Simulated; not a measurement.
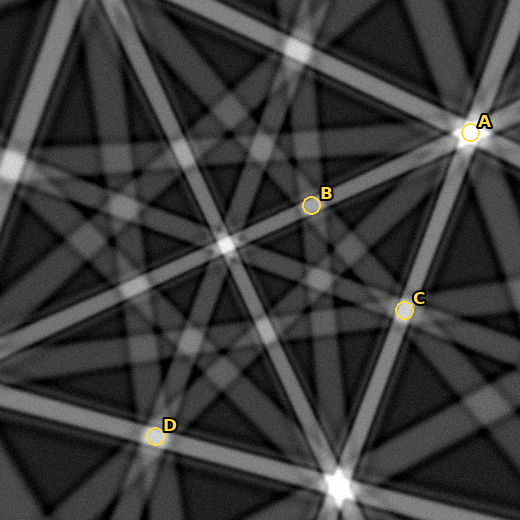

Simulated Kikuchi (electron backscatter) pattern at 20 kV: kinematic bands of width 2θ(Bragg) in gnomonic projection, seen from the camera side; the frame spans ±42° from its centre. Crystal: Ir, space group Fm-3m (No. 225), a = 3.83 Å. Structure: the geometry relaxed with the program, DFT PBEsol, scalar-relativistic, plane waves, PAW.

Pole A is [0-11] and pole B is [0-13].

Q: Index the poles C and D.

A: C is [-1-12], 30.0° from A and 25.4° from B. D is [-112], 73.2° from A and 49.8° from B.

Q: Which band joins A and B, and how wide is it?

A: It comes from the planes common to both zones. The strongest order is 2 0 0 with d = 1.915 Å, so the band is 2θ = 2.6° wide (λ = 0.0859 Å). Other orders of the same planes (4 0 0) lie on the same centre line with other widths.

Time and hardware: the PBEsol cell relaxation behind this took 4.9 s of wall time on one thread (processor not recorded). The program was a development build.
